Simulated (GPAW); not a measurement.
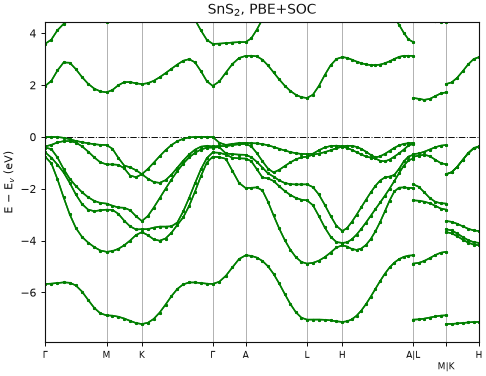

Band structure. Energies are counted from the top of the valence band.

Question: Which Bravais lattice do the labels of the path belong to?

Answer: A hexagonal (primitive) lattice: the path Γ–M–K–Γ–A–L–H–A|L–M|K–H runs through the special points of its Brillouin zone.

System: CdI2-type SnS₂, space group P-3m1, 3 atoms in the cell; a = 3.639 Å, c = 5.868 Å (hexagonal axes).

Computed with GPAW 26.7.0: PBE, GPAW PAW data sets (gpaw-data 1.2.1), spin-orbit coupling, no magnetisation, 6×6×3 k mesh, 600 eV cutoff, Fermi-Dirac smearing of 0.05 eV.

Question: Metal, semiconductor or insulator, and what is the gap?

Answer: The bands leave a gap. The gap along this path is 1.43 eV and indirect, from the valence-band top between K and Γ to the conduction-band bottom between L and M; the smallest direct gap is 1.95 eV, between L and M. At L the lowest conduction band lies only 0.07 eV higher. At Γ the top valence band lies only 0.01 eV lower.

Question: What are the direct gaps at H, K and M?

Answer: The direct gaps are 3.44 eV at H, 3.48 eV at K and 2.03 eV at M.

Question: How much do the top valence band and the lowest conduction band disperse along the path?

Answer: The top valence band spans 1.4 eV and the lowest conduction band 1.7 eV.

Spin-orbit coupling was added after a scalar SCF, so levels and gaps hold it while energy, forces, pressure and moments don't. This program's spin-orbit splittings come out too wide for heavy elements. LDA, GGA and most meta-GGA functionals understate gaps. The cell is at 4 GPa in this functional.

Run time: the PBE band structure behind this (3 atoms in its input) took 60 s of wall time on one thread of Intel Xeon Platinum 8488C (Sapphire Rapids). The host was shared, so the time is rough.
